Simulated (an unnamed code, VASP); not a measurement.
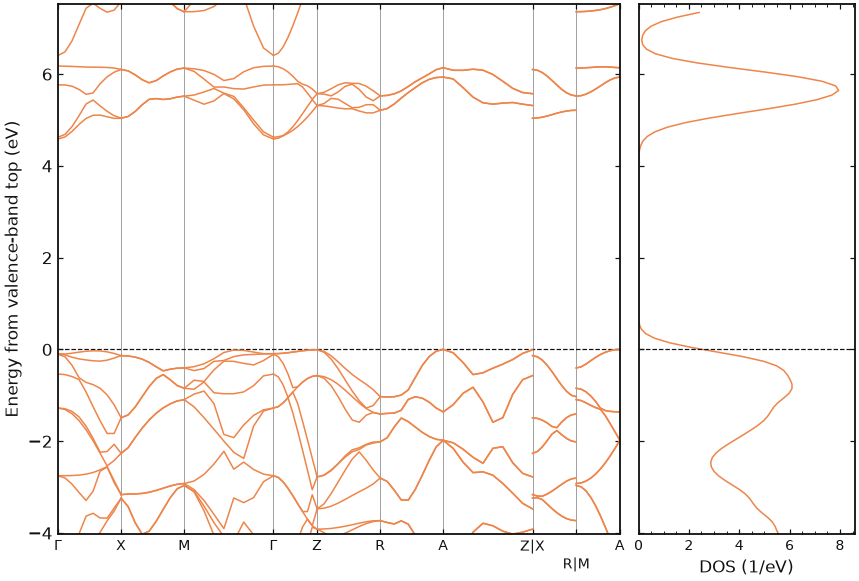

Band structure and density of states. Energies are counted from the top of the valence band. The DOS curve is built from the levels of the k mesh with Gaussians 0.55 eV wide, which also blur the band edges; ripples of that width can come from the mesh.

### Which system does the plot belong to?
A. hcp Lu, space group P6_3/mmc (No. 194), 2 atoms in the cell (a = 3.503 Å, c = 5.551 Å (hexagonal axes)); PBEsol
B. rocksalt SrO, space group Fm-3m (No. 225), 2 atoms in the primitive cell (cubic a = 5.160 Å); PBE
C. HfO₂, space group P4_2/nmc (No. 137), 6 atoms in the cell (a = 3.551 Å, c = 5.128 Å (tetragonal axes)); PBEsol
D. In, space group Pmmm, 3 atoms in the cell (a = 3.06 Å, b = 4.75 Å, c = 6.89 Å, α = 90.00°, β = 90.00°, γ = 90.00°); PBE

C. The bands leave a gap. The gap along this path is 4.58 eV and indirect, from the valence-band top at A to the conduction-band bottom at Γ; the smallest direct gap is 4.68 eV, at Γ. At Z the top valence band lies only 0.01 eV lower. Two bands meet at the valence-band top at A: it is doubly degenerate (spin aside). The top valence band spans 1.0 eV and the lowest conduction band 1.3 eV. A primitive tetragonal lattice: the path Γ–X–M–Γ–Z–R–A–Z|X–R|M–A runs through the special points of its Brillouin zone.

Level of theory: PBEsol, VASP PAW PBE potentials, release 64 (Hf_pv, O), no spin polarisation, no spin-orbit coupling, 8×8×6 k mesh, 520 eV cutoff; code VASP.

The PAW data sets were made with another functional. Spin-orbit coupling is left out, which matters for Hf. LDA, GGA and most meta-GGA functionals understate gaps. The usual form of HfO2 is monoclinic.

Wall times: PBEsol band structure in the unnamed code (2 atoms), 22 s on one thread. Between them, the runs used one thread of various Arm Neoverse and Intel Xeon processors. The hosts were shared, and one program was a development build of the unnamed code.
